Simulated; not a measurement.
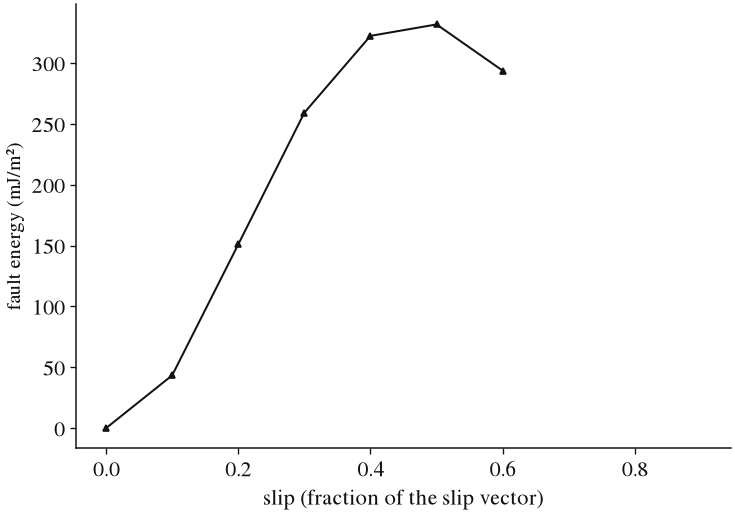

The plot gives the computed fault energy against slip for HBr, space group Cmc2_1 (No. 36).

Structure:
```xyz
8
Lattice="-3.2980 2.6544 0.0000 -3.2980 -2.6544 0.0000 0.0000 0.0000 10.3921" Properties=species:S:1:pos:R:3 pbc="T T T"
H    -3.2980   -2.4440    3.3616
H    -3.2980   -2.4440    8.5577
H    -3.2980    2.4440    0.7636
H    -3.2980    2.4440    5.9596
Br   -3.2980   -1.3964    9.6286
Br   -3.2980   -1.3964    4.4325
Br   -3.2980    1.3964    1.8345
Br   -3.2980    1.3964    7.0305
```

Calculation: rigid slide of a crystal across a plane by tilting cell vector c, one fault a cell, unrelaxed, by plane-wave density functional theory with PAW datasets, free energies less that of the undisturbed cell; scalar-relativistic. Level: PBEsol, no spin polarisation.

wave cutoff 420 eV; k mesh 6×6×3; occupations Gaussian; smearing width 0.05 eV; k shift (0, 0, 0) (mesh steps); start relaxed; height of the cut 0 (fraction of cell vector c); slip vector (1, 0) (multiples of cell vectors a and b).

The points at slip 0.7, 0.8 and 0.9 are left out of the plot. What values does the calculation give there?

| slip (fraction of the slip vector) | fault energy (mJ/m²) |
| --- | --- |
| 0.7 | 219.0 |
| 0.8 | 124.6 |
| 0.9 | 38.0 |

Note: odd k mesh can miss points on the zone edge.

Run times: 10 of the runs behind this (PBEsol single point; inputs of 8 atoms) took 1.9 to 3.9 s of wall time each (median 2.7 s), on 2 threads of AMD EPYC 9R45 (Zen 5). Launch command: `dft run input.yaml --threads 2 --pin off --max-ram 5120MiB --backend cpu --events-out ev --progress --plain --runs-dir out`. The hosts were shared, so the times are rough. The program was a development build.
